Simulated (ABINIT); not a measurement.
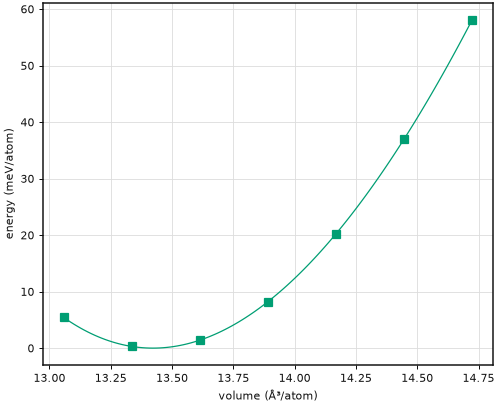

The plot gives the computed energy against volume for V, space group Im-3m (No. 229).

Starting cell:
```yaml
crystal:
  lattice:
    - [-1.51435, 1.51435, 1.51435]
    - [1.51435, -1.51435, 1.51435]
    - [1.51435, 1.51435, -1.51435]
  atoms:
    - { symbol: V, position: [0.00000, 0.00000, 0.00000] }
```

Calculation (ABINIT 10.8.3): plane-wave DFT, collinear spins; energies at scaled volumes of the given cell, shape and fractions fixed, counted from the fit's minimum, third-order Birch-Murnaghan fit. Level: PBE with D2, collinear spin.

k mesh 12×12×12; occupations Fermi–Dirac; smearing width 0.05 eV; potentials JTH PAW PBE v2.0; wave cutoff 408.2 eV; program settings ecut fine grid 816.342 eV.

This calculation gives: equilibrium volume 13.42 Å³/atom and bulk modulus 169 GPa.

Now the level changes from PBE with D2 to PBE. Predict the effect.

The equilibrium volume rises from 13.42 to 13.51 Å³/atom (+0.7 %) and the bulk modulus rises from 169 to 181 GPa (+7.1 %).

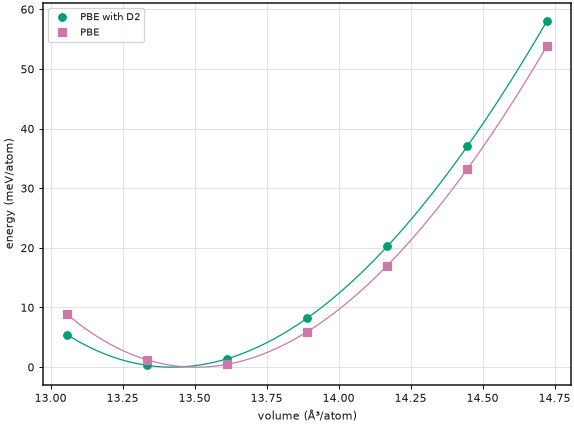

The two results together.

For both, limits of the calculation: pressures at fixed basis lie under the slope of the energies.

V0 and the bulk modulus come from third-order Birch–Murnaghan fits.

Wall times: PBE equation of state, 85 s; PBE+D2 equation of state, 85 s. They ran on one thread of Arm Neoverse V1. Launch command: `abinit run.abi > log 2>&1`. Each time covers all that its run computed. The hosts were shared with other jobs, which can slow a run.
